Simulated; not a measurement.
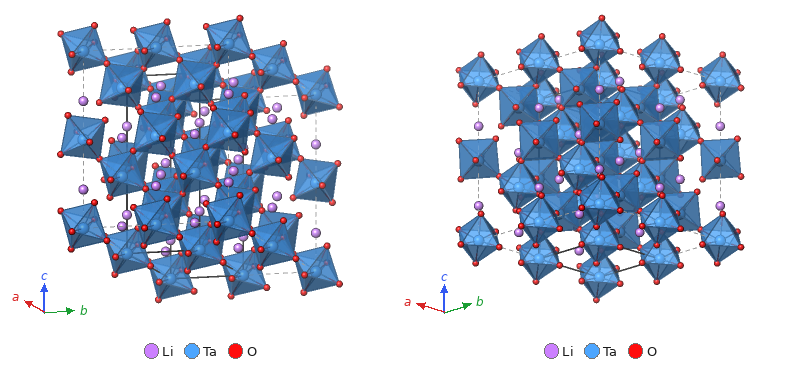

Polyhedra are drawn about Ta (bonds: O–Ta below 2.4 Å); other atoms are plain spheres. Two views of the same piece.

The compound is LiTaO3 (space group R3c, No. 161), taken as coordinates from a relaxation with the program, DFT PBE, scalar-relativistic, plane waves, PAW.

Sharing among the drawn polyhedra:

| site | polyhedron | corner-sharing neighbours | edge-sharing | face-sharing | bond (Å) |
| --- | --- | --- | --- | --- | --- |
| Ta | TaO6 octahedron | 6 | 0 | 0 | 1.92–2.09 |

They form a three-dimensional framework of corner-sharing octahedra.

Run time: the PBE cell relaxation behind this took 2.4 min on one thread of Intel Xeon at 2.5 GHz (Skylake/Cascade Lake). Shared host; development build.
